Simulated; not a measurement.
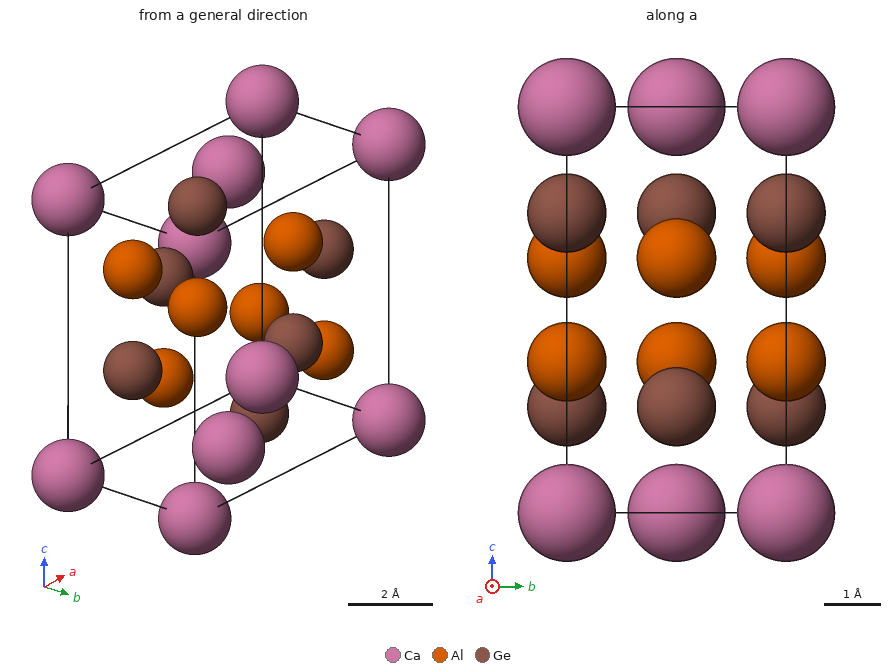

Crystal structure, spheres-only style, seen from a general direction and along the a axis. The conventional unit cell is drawn as a box.

Size of the cell: a = 7.33 Å, b = 3.92 Å, c = 7.25 Å, α = 90.00°, β = 90.00°, γ = 90.00°.

**What is the formula unit?**

CaAl$_{2}$Ge$_{2}$. The cell holds 2 Ca, 4 Al, 4 Ge, counting shared atoms by their share.

**What lattice type does the structure have?**

Base-centred monoclinic.

**What is the Hermann-Mauguin symbol of the space group?**

C2/m (No. 12), with Ca on 2a, Al on 4i and Ge on 4i.

The initial geometry was a structure based on an entry of the Crystallography Open Database. Later steps of the study changed the cell or its atoms. It was set up as input for a calculation with the program.

Run time: the r2SCAN cell relaxation behind this (5 atoms in its input) was stopped at its time limit after 5.1 min of wall time on one thread of Arm Neoverse V1, with a peak memory of 1.4 GiB. The host was shared with other jobs. The program was a development build.
